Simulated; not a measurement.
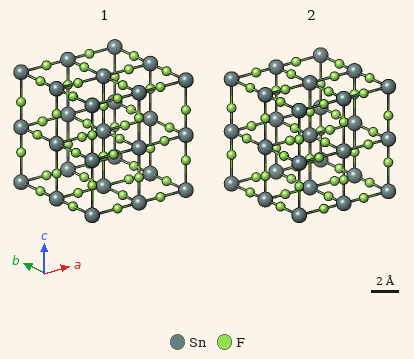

Two geometries of solid SnF3 (set up in Fm-3m) (coarse preliminary run), drawn at one scale. One is the start of a relaxation, the other its converged end. Style: ball-and-stick. Shown: the conventional cell (4 times the calculation's cell), from a free direction. Lengths and directions refer to the drawn axes.

These are results of DFT PBE+D3(BJ), scalar-relativistic, plane waves, PAW, not measurements. Set-up: plane-wave cutoff 420 eV; k-point mesh 4 × 4 × 4; occupations gaussian; smearing width 0.1 eV; no spin polarisation; cell and atoms relaxed; force threshold 0.05 eV/Å; at most 80 steps.

### Which of the two is the end point?

Structure 1 is the relaxed one. The energy falls by 1.518 eV per cell of the calculation in 4 accepted moves (6 points after the start). The largest force component goes from 3 to 0.00026 eV/Å. The pressure goes from 18.84 to 0.40 GPa. At 2 points the geometry stayed and the basis and grid were re-selected for the new cell (energy shift of 0.145 eV per cell of the calculation at most each time). The largest moves relative to the cell, 0.043 Å, are those of F atoms. Sn stays in place. The drawn cell changes as follows: a = b = c 8.321 → 8.744 Å (+5.1 %); the volume changes by +16.0 %. Among the contacts that change: F–Sn 1.864 → 2.001 Å, F–Sn 2.297 → 2.370 Å. The space group stays Fm-3m (No. 225). The run took about 12 core-seconds on a shared host.

Hardware used: 2 threads of Arm Neoverse V2. The machine was shared, and the program was a development build.
